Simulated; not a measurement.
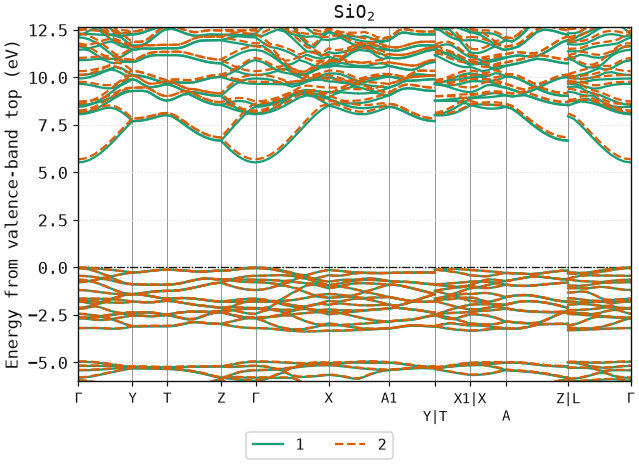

Band structures of SiO₂, space group Fddd (No. 70), 12 atoms in the primitive cell (a = 8.74 Å, b = 7.73 Å, c = 5.27 Å, α = 82.15°, β = 61.16°, γ = 36.69°), by two methods on the same cell. Each is counted from its own valence-band top.

Which curve is which? The methods: PBEsol, LDA.

Answer. 1 is LDA; 2 is PBEsol. LDA gives a gap of 5.53 eV along the path and PBEsol gives a gap of 5.69 eV along the path.

Settings. LDA: built-in PAW, no spin polarisation, no spin-orbit coupling, 7×7×7 k mesh, 420 eV cutoff, Fermi-Dirac smearing of 0.05 eV. PBEsol: built-in PAW, no spin polarisation, no spin-orbit coupling, 7×7×7 k mesh, 420 eV cutoff, Fermi-Dirac smearing of 0.05 eV.

In reduced coordinates of the cell that was run, Y is (0.5, 0, 0.5), T is (1, 0.5, 0.5), Z is (0.5, 0.5, 0), X is (0, 0.338, 0.338), A1 is (0.5, 0.213, 0.713), X1 is (1, 0.662, 0.662), A is (0.5, 0.787, 0.287) and L is (0.5, 0.5, 0.5). The PAW data sets were made with another functional. LDA, GGA and most meta-GGA functionals understate gaps. The usual form of SiO2 is α-quartz.

Wall time of the runs with 12 atoms in the input: PBEsol band structure, 30 s on 4 threads of Arm Neoverse V2; LDA band structure, 44 s on 4 threads of Intel Xeon at 2.5 GHz (Skylake/Cascade Lake). The times give a sense of scale, and aren't a controlled comparison. The hosts were shared, so the times are rough. The program was a development build.
